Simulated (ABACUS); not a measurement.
# Single-point calculation of Ta (part 2 of 2)

The same run, continued: Ta (1 atom in the cell); Kohn-Sham DFT of a periodic cell, PBE, PseudoDojo NC SR 0.4.1 PBE standard, no spin polarisation (ABACUS 3.10.1); cutoff 789.13 eV, 11×11×11 k-mesh, fermi-dirac of 0.05 eV. The structure derives from an entry of the Crystallography Open Database.

Geometry of the input (Å; fractional positions):
```
0.0000  2.1100  2.1100
2.1100  0.0000  2.1100
2.1100  2.1100  0.0000
Ta 0.0000  0.0000  0.0000
```

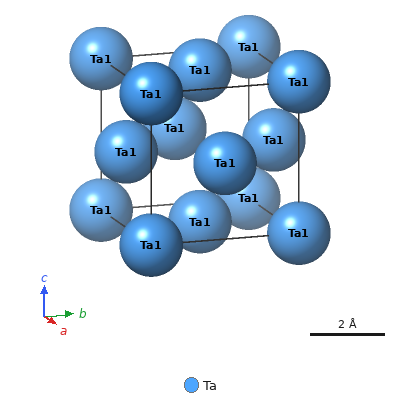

**Figure 1.** The input geometry (spheres-only view of the cell 4 times as large as that of the calculation, set on its symmetry axes, seen slightly off an axis; atoms are numbered from 1 in the order of the input).

### What the program printed, continued
```
 number of pseudo atomic orbitals for Ta is 4
WARNING: norm of atomic wavefunction # 3 of atomic type Ta is 0.999937, renormalized
WARNING: norm of atomic wavefunction # 4 of atomic type Ta is 0.999865, renormalized

 -------------------------------------------
 SELF-CONSISTENT
 -------------------------------------------
                                 init_chg = atomic

 PW ALGORITHM --------------- ION=   1  ELEC=   1--------------------------------
 Notice: Threshold on eigenvalues was too large.
 hsover_error=0.13 > DRHO=0.0297915
 Origin diag ethr = 0.01
 New diag ethr = 0.000229165

 Density error is 0.0304147560171
                          Error Threshold = 0.000229165441444
----------------------------------------------------------
     Energy           Rydberg                 eV
----------------------------------------------------------
 E_KohnSham     -130.1856275548      -1771.2663324505
 E_Harris       -131.1191350497      -1783.9673535080
 E_Fermi        1.3416821745         18.2545224787
----------------------------------------------------------

 PW ALGORITHM --------------- ION=   1  ELEC=   2--------------------------------

 Density error is 0.000784520095459
                          Error Threshold = 0.00023395966167
----------------------------------------------------------
     Energy           Rydberg                 eV
----------------------------------------------------------
 E_KohnSham     -130.1896115074      -1771.3205369070
 E_Harris       -130.2199971280      -1771.7339544850
 E_Fermi        1.3220833842         17.9878672556
----------------------------------------------------------

 PW ALGORITHM --------------- ION=   1  ELEC=   3--------------------------------

 Density error is 6.31433085562e-05
                          Error Threshold = 6.03476996507e-06
----------------------------------------------------------
     Energy           Rydberg                 eV
----------------------------------------------------------
 E_KohnSham     -130.1896534216      -1771.3211071785
 E_Harris       -130.2019547023      -1771.4884746896
 E_Fermi        1.3216519329         17.9819970603
----------------------------------------------------------

 PW ALGORITHM --------------- ION=   1  ELEC=   4--------------------------------

 Density error is 2.65860491069e-07
                          Error Threshold = 4.85717758124e-07
----------------------------------------------------------
     Energy           Rydberg                 eV
----------------------------------------------------------
 E_KohnSham     -130.1896568048      -1771.3211532092
 E_Harris       -130.1875419123      -1771.2923786206
 E_Fermi        1.3213869374         17.9783916114
----------------------------------------------------------

 PW ALGORITHM --------------- ION=   1  ELEC=   5--------------------------------

 Density error is 9.15331365026e-09
                          Error Threshold = 2.04508070053e-09
----------------------------------------------------------
     Energy           Rydberg                 eV
----------------------------------------------------------
 E_KohnSham     -130.1896571018      -1771.3211572508
 E_KS(sigma->0) -130.1892270636      -1771.3153062809
 E_Harris       -130.1898704753      -1771.3240603457
 E_band         -8.6576343537        -117.7931584106
 E_one_elec     -18.5954803200       -253.0044893982
 E_Hartree      15.1349449029        205.9214895962
 E_xc           -29.5650945866       -402.2537482866
 E_Ewald        -97.1631670218       -1321.9727072224
 E_entropy(-TS) -0.0008600764        -0.0117019399
 E_descf        0.0000000000         0.0000000000
 E_exx          0.0000000000         0.0000000000
 E_Fermi        1.3214500440         17.9792502205
----------------------------------------------------------

 charge density convergence is achieved
 final etot is -1771.3211573 eV
 EFERMI = 17.979250221 eV

 STATE ENERGY(eV) AND OCCUPATIONS    NSPIN == 1
 1/14 kpoint (Cartesian) = 0.0000 0.0000 0.0000 (941 pws)
       1       -49.6946     0.00150263
       2       -15.6656     0.00150263
       3       -15.6656     0.00150263
       4       -15.6656     0.00150263
       5        9.82922     0.00150263
       6        18.3981    3.45851e-07
       7        18.3981    3.45851e-07
       8        18.3981    3.45851e-07
       9        21.3977    3.05462e-33
      10        21.3977    3.05462e-33
      11        30.0680        0.00000

 2/14 kpoint (Cartesian) = 0.021542 0.021542 0.021542 (944 pws)
       1       -49.6877      0.0120210
       2       -15.7513      0.0120210
       3       -15.6765      0.0120210
       4       -15.6765      0.0120210
       5        10.1562      0.0120210
       6        18.1221    0.000653200
       7        18.5489    1.35526e-07
       8        18.5489    1.35526e-07
       9        21.2541    4.31282e-31
      10        21.2541    4.31282e-31
      11        30.7322        0.00000

 3/14 kpoint (Cartesian) = 0.043085 0.043085 0.043085 (932 pws)
       1       -49.6691      0.0120210
       2       -15.9765      0.0120210
       3       -15.7056      0.0120210
       4       -15.7056      0.0120210
       5        11.0475      0.0120210
       6        17.5563      0.0120185
       7        18.8148    6.64645e-10
       8        18.8148    6.64645e-10
       9        21.1271    5.47183e-30
      10        21.1271    5.47183e-30
      11        31.2720        0.00000

 4/14 kpoint (Cartesian) = 0.064627 0.064627 0.064627 (941 pws)
       1       -49.6447      0.0120210
       2       -16.2612      0.0120210
       3       -15.7434      0.0120210
       4       -15.7434      0.0120210
       5        12.1918      0.0120210
       6        17.2274      0.0120210
       7        18.7444    2.71567e-09
       8        18.7444    2.71567e-09
       9        21.6436    1.78563e-34
      10        21.6436    1.78563e-34
      11        29.8776        0.00000

 5/14 kpoint (Cartesian) = 0.086170 0.086170 0.086170 (941 pws)
       1       -49.6221      0.0120210
       2       -16.5136      0.0120210
       3       -15.7778      0.0120210
       4       -15.7778      0.0120210
       5        13.0303      0.0120210
       6        17.6255      0.0120109
       7        18.4276    1.53316e-06
       8        18.4276    1.53316e-06
       9        22.6986    1.22547e-43
      10        22.6986    1.22547e-43
      11        28.7790        0.00000

 6/14 kpoint (Cartesian) = 0.10771 0.10771 0.10771 (942 pws)
       1       -49.6087      0.0120210
       2       -16.6597      0.0120210
       3       -15.7980      0.0120210
       4       -15.7980      0.0120210
       5        13.3146      0.0120210
       6        18.2041    0.000132352
       7        18.2041    0.000132352
       8        18.4578    8.37819e-07
       9        23.5903    2.20111e-51
      10        23.5903    2.20111e-51
      11        28.0684        0.00000

[... levels at 8 further k points ...]

------------------------------------------------------------------------------------------
 TOTAL-FORCE (eV/Angstrom)
------------------------------------------------------------------------------------------
                       Ta1         0.0000000000         0.0000000000         0.0000000000
------------------------------------------------------------------------------------------

----------------------------------------------------------------
 TOTAL-STRESS (KBAR)
----------------------------------------------------------------
         7.3932080704         0.0000000000        -0.0000000000
         0.0000000000         7.3932080704        -0.0000000000
         0.0000000000        -0.0000000000         7.3932080704
----------------------------------------------------------------
 TOTAL-PRESSURE: 7.393208 KBAR

 --------------------------------------------
 !FINAL_ETOT_IS -1771.3211572507989331 eV
 --------------------------------------------
```

### Standard output
```
ABACUS v3.10.1

               Atomic-orbital Based Ab-initio Computation at UStc

%%%%%%%%%%%%%%%%%%%%%%%%%%%%%%%%%%%%%%%%%%%%%%%%%%%%%%%%%%%%%%%%%%%%%%%%%%%%%%%%%%%%%%%%%%%%%%%%%%%%%%%%%
 Warning: the number of valence electrons in pseudopotential > 5 for Ta: [Xe] 4f14 5d3 6s2
 Pseudopotentials with additional electrons can yield (more) accurate outcomes, but may be less efficient.
 If you're confident that your chosen pseudopotential is appropriate, you can safely ignore this warning.
%%%%%%%%%%%%%%%%%%%%%%%%%%%%%%%%%%%%%%%%%%%%%%%%%%%%%%%%%%%%%%%%%%%%%%%%%%%%%%%%%%%%%%%%%%%%%%%%%%%%%%%%%

 UNIFORM GRID DIM        : 27 * 27 * 27
 UNIFORM GRID DIM(BIG)   : 27 * 27 * 27
 ---------------------------------------------------------
 Self-consistent calculations for electrons
 ---------------------------------------------------------
 SPIN    KPOINTS         PROCESSORS  THREADS
 1       56              4           4
 ---------------------------------------------------------
 Use plane wave basis
 ---------------------------------------------------------
 ELEMENT NATOM       XC
 Ta      1
 ---------------------------------------------------------
 Initial plane wave basis and FFT box
 ---------------------------------------------------------
 -------------------------------------------
 SELF-CONSISTENT :
 -------------------------------------------
 START CHARGE      : atomic
 ITER       ETOT/eV          EDIFF/eV         DRHO
 DA1     -1.77126633e+03   0.00000000e+00   3.0415e-02
 DA2     -1.77132054e+03  -5.42044565e-02   7.8452e-04
 DA3     -1.77132111e+03  -5.70271530e-04   6.3143e-05
 DA4     -1.77132115e+03  -4.60306847e-05   2.6586e-07
 DA5     -1.77132116e+03  -4.04158584e-06   9.1533e-09
----------------------------------------------------------------
 TOTAL-STRESS (KBAR)
----------------------------------------------------------------
         7.3932080704         0.0000000000        -0.0000000000
         0.0000000000         7.3932080704        -0.0000000000
         0.0000000000        -0.0000000000         7.3932080704
----------------------------------------------------------------
 TOTAL-PRESSURE: 7.393208 KBAR
```

Hardware: 4 MPI ranks of Intel Xeon Platinum 8375C (Ice Lake). The host was shared with other jobs.
